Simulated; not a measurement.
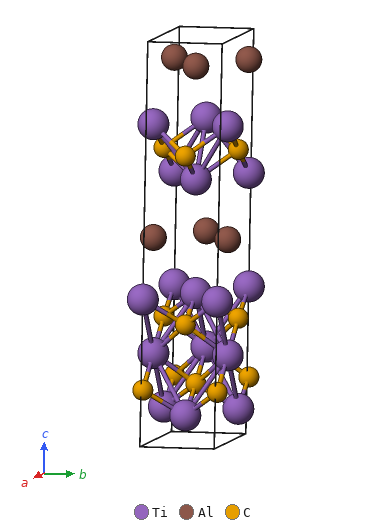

Ball-and-stick drawing of the structure, looking slightly off an axis. The parallelepiped is the conventional unit cell.

Lattice: a = 5.275 Å, b = 3.046 Å, c = 16.126 Å, α = 90.00°, β = 94.69°, γ = 90.00°.

Pairs joined by sticks: Al–Ti up to 2.59 Å, C–Ti up to 2.64 Å, Ti–Ti up to 2.94 Å (cut-off distances).

The composition is Ti$_{5}$Al$_{2}$C$_{3}$.

What lattice type does the structure have?

Answer. Base-centred monoclinic.

Which of the 230 space groups is it?

Answer. Cm (No. 8).

Starting structure: a structure listed in the Materials Project. The cell was then strained or its atoms displaced on purpose. It was the input of a calculation with the program.

At this level of theory the run's own cell isn't at rest (force components up to 3.1 eV/Å), so its distances can differ from those at equilibrium, the more so the softer the solid.

Time and hardware: the PBEsol single point behind this (10 atoms in its input) took 52 s (wall time) on 2 threads of Arm Neoverse V2, with a peak memory of 0.99 GiB. The host was shared, and the program was a development build.
